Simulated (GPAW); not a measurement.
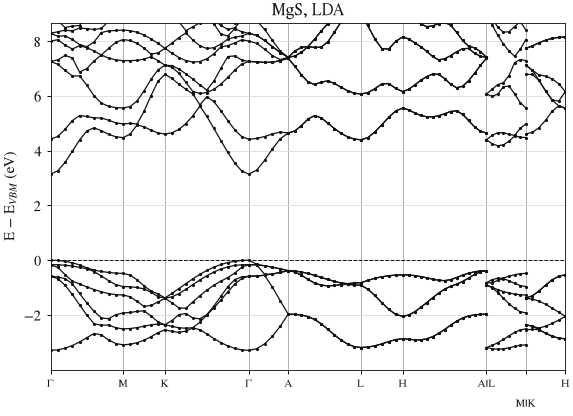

Write a caption that states what the plot shows.

Band structure of wurtzite MgS, space group P6_3mc, 4 atoms in the cell (a = 4.035 Å, c = 6.432 Å (hexagonal axes)). GPAW 26.7.0; LDA, the program's PAW data sets (release 1.2.1) made for this functional, no spin polarisation, no spin-orbit coupling, 5×5×3 k mesh, 800 eV cutoff. Energies are counted from the top of the valence band.

The bands leave a gap. The gap along this path is 3.15 eV and direct: both edges lie at Γ. The top valence level at Γ is a single band, not degenerate (spin aside). The next level lies only 0.16 eV lower. The top valence band spans 1.4 eV and the lowest conduction band 2.5 eV. The direct gaps are 5.99 eV at K, 6.10 eV at H and 5.23 eV at L.

LDA, GGA and most meta-GGA functionals understate gaps. The usual form of MgS is rocksalt.

Time and hardware: the LDA band structure behind this (4 atoms in its input) took 2.8 min of wall time on one thread of Arm Neoverse V2. The host was shared with other jobs.
